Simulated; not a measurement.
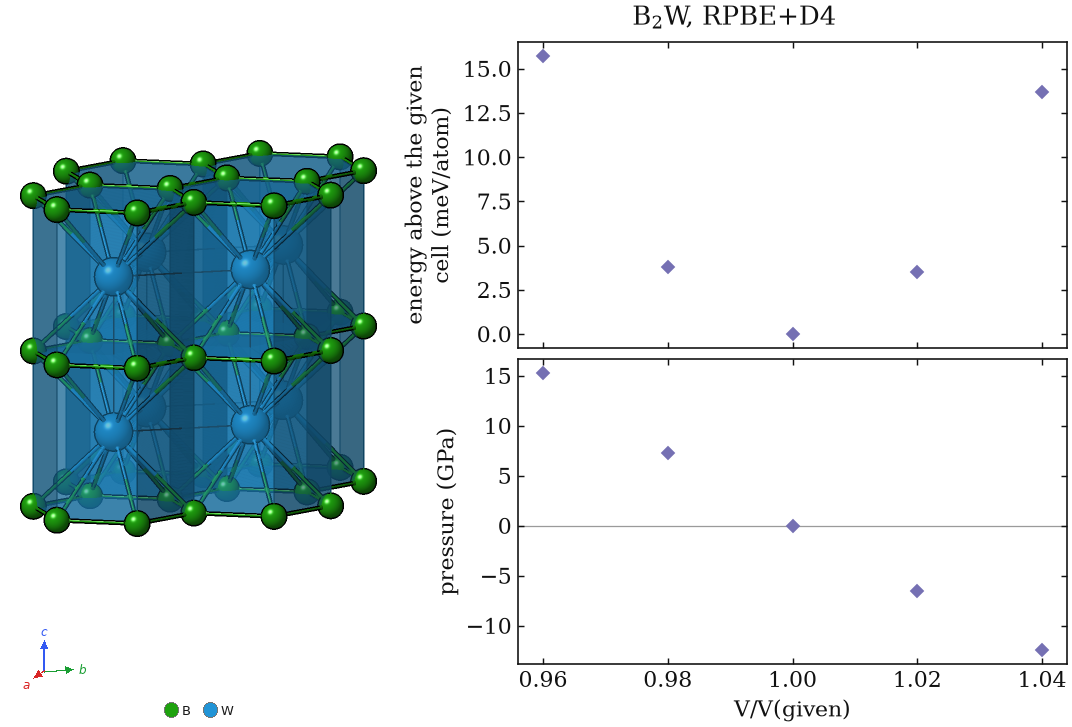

The figure shows the energy above the given cell and pressure against V/V(given) for B₂W, space group P6/mmm (No. 191). The conventional cell is drawn beside the plot.

Cell as given: a = 2.989 Å, b = 2.989 Å, c = 3.302 Å, α = 90.00°, β = 90.00°, γ = 120.00°; 3 atoms.

Method: plane-wave density functional theory, PAW datasets, Gaussian smearing 0.05 eV: equation of state, the given zero-pressure cell scaled in volume with shape and atoms relaxed (as far as symmetry leaves them free). Level: RPBE with D4, no spin polarisation. The state reached is without moments.

exact exchange fraction 0; fraction rule fixed; exchange screening 0 1/Å; wave cutoff 420 eV; k mesh 10×10×8.

V(given) is 8.52 Å³/atom.

Where is the energy above the given cell lowest, and are there other minima?

Answer. The lowest computed point is at V/V(given) 1.00 (0.00 meV/atom), and no other minimum shows.

What does the pressure do across the range?

Answer. It falls from 15.31 GPa at V/V(given) 0.96 to −12.47 GPa at 1.04, and changes sign near 1.00.

Caveats: no spin-orbit coupling, which matters for these elements.

The computed values:

```tsv
V/V(given)	energy above the given cell (meV/atom)	pressure (GPa)
0.96	15.70	15.31
0.98	3.79	7.26
1.00	0.00	0.00
1.02	3.53	-6.56
1.04	13.68	-12.47
```

Run times: 5 of the runs behind this (inputs of 3 atoms) took 1.8 to 3 s of wall time each (median 3 s), on 4 threads of Arm Neoverse V2. Launch command: `dft run input.yaml --threads 4 --pin off --max-ram 8192MiB --backend cpu --events-out ev --progress --plain --runs-dir out`. The hosts were shared with other jobs. The program was a development build.
